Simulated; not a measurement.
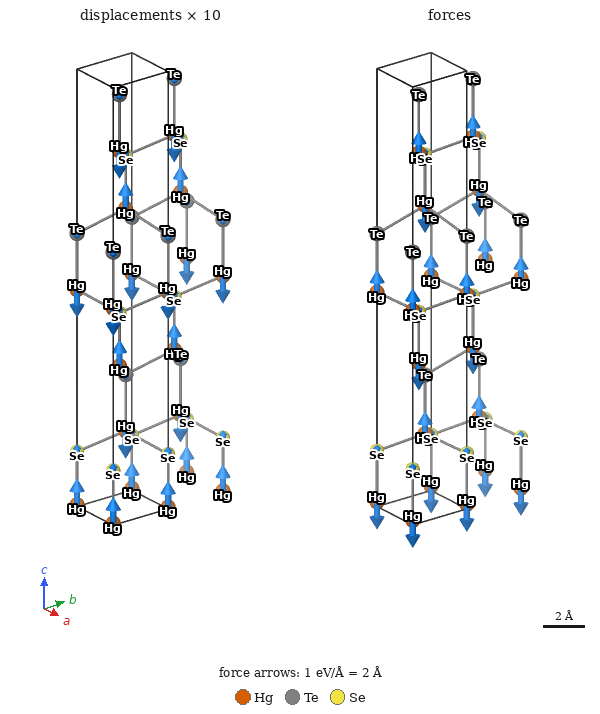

Left: a symmetric starting cell of Hg$_{2}$TeSe, with blue arrows for the displacements applied to it (without the part that the change of the cell carries along). Right: the displaced structure with the computed forces. Besides, the cell is strained by +0.1 % along c and −1.4 % across it (volume −2.6 %). A ball-and-stick model of the conventional cell (3 times the calculation's cell), repeated 1 × 2 × 1 with one cell outlined, seen slightly off an axis. Lengths and directions refer to the drawn axes.

Level of theory: DFT PBE, scalar-relativistic, plane waves, PAW. Settings: plane-wave cutoff 420 eV; k-point mesh 12 × 12 × 12; occupations gaussian; smearing width 0.1 eV; no spin polarisation.

**How do the forces relate to the distortion?**

Atoms are displaced by up to 0.14 Å (root mean square over those that move 0.10 Å) relative to the cell: Se 0.04 Å along +c, Te 0.03 Å along −c. No relaxation follows. The starting cell wasn't computed here and needn't be at equilibrium, so pressure and forces aren't due to the change alone. Among the bonded contacts that change: Hg–Te 2.842 → 2.958 Å, Hg–Se 2.675 → 2.582 Å, Hg–Se 2.736 → 2.653 Å, Hg–Te 2.807 → 2.839 Å. The space group stays R3m (No. 160). The pressure is 2.6 GPa (not all of it need come from the change, since the unchanged cell can be under pressure at this level too). The principal stresses (compression positive) are 2.2 GPa along c and 2.8 GPa across it. The largest force is 0.7 eV/Å, on a Hg atom. The forces mostly point back along the displacements (cosine −0.91).

Cost: the PBE single point behind this (4 atoms in its input) took 1.9 min of wall time on one thread (processor not recorded). The program was a development build.
